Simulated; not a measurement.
## LiHfSe2 (P-3m1): the states at the Fermi level

```
CELL_PARAMETERS angstrom
3.70598 0.00000 0.00000
-1.85299 3.20947 0.00000
0.00000 0.00000 6.59956
ATOMIC_POSITIONS crystal
Li 0.00000 0.00000 0.50000
Hf 0.00000 0.00000 0.00000
Se 0.33333 0.66667 0.24830
Se 0.66667 0.33333 0.75170
```

Level of theory: DFT PBE, scalar-relativistic, plane waves, PAW; levels and slopes on a dense k mesh at the converged density. No spin polarisation. k mesh for the levels: 24×24×12. The geometry was not relaxed. The cell comes from a database of computed structures, not from a measurement.

## 1. The sheets

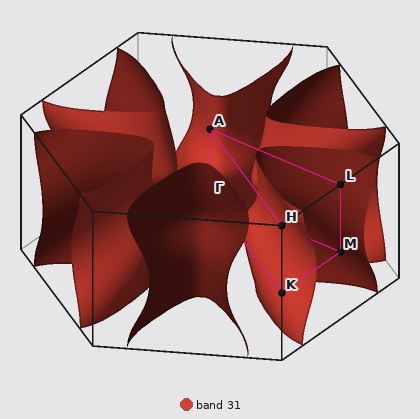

Fermi surface of this crystal. One band crosses. The brighter face of a sheet looks towards empty states.

Question: Describe the Fermi surface sheet by sheet.

Answer: One band crosses the Fermi level.

Band 31: three open electron tubes parallel to Γ–A.

## 2. Speeds

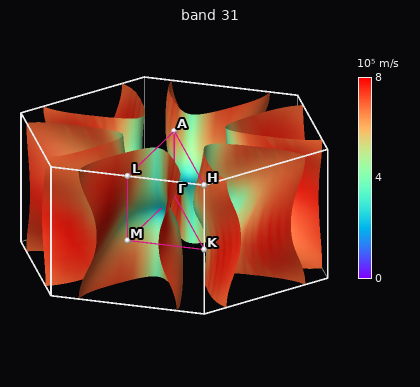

Fermi surface of this crystal, coloured by the Fermi speed.

Question: How fast are the electrons on each sheet?

Answer: Band 31: 3.5 to 7.6 × 10⁵ m/s over most of the sheet, 6.0 × 10⁵ m/s on average over states.

## 3. Cuts and bands

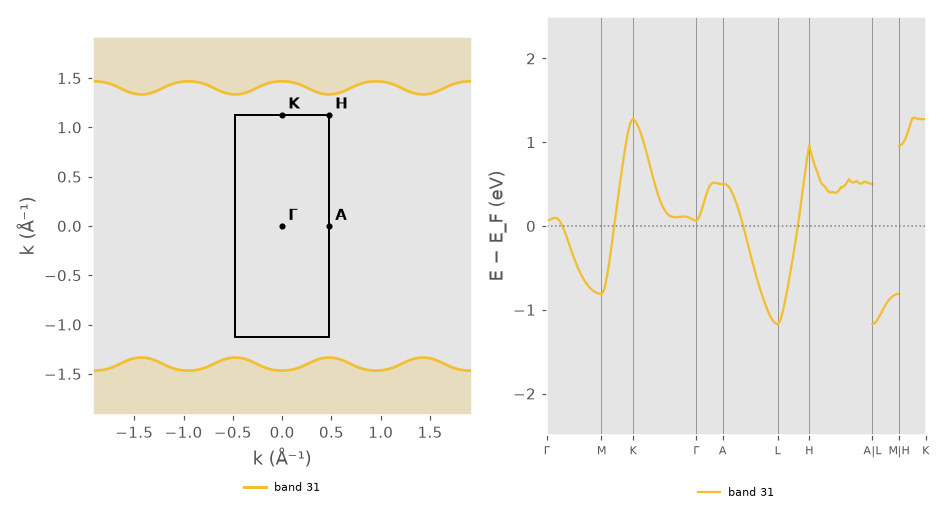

This crystal: cut through the Fermi surface in the plane through Γ, A and K, filled states shaded, and the bands that cross the Fermi level.

Question: For each band, read its level at the labelled points (eV from the Fermi level).

Answer:
| band | Γ | A | K | H | M | L |
| --- | --- | --- | --- | --- | --- | --- |
| band 31 | +0.06 | +0.50 | +1.27 | +0.96 | −0.81 | −1.17 |

Negative values are filled states.

Spin-orbit coupling is left out; with Hf and Se it can split, shift or remove sheets. Necks and pockets thinner than about two mesh steps aren't resolved, so separate pockets may in truth be joined.

Cost: 110 s on 1 thread of Arm Neoverse V1 (shared host), peak memory 1 GiB.
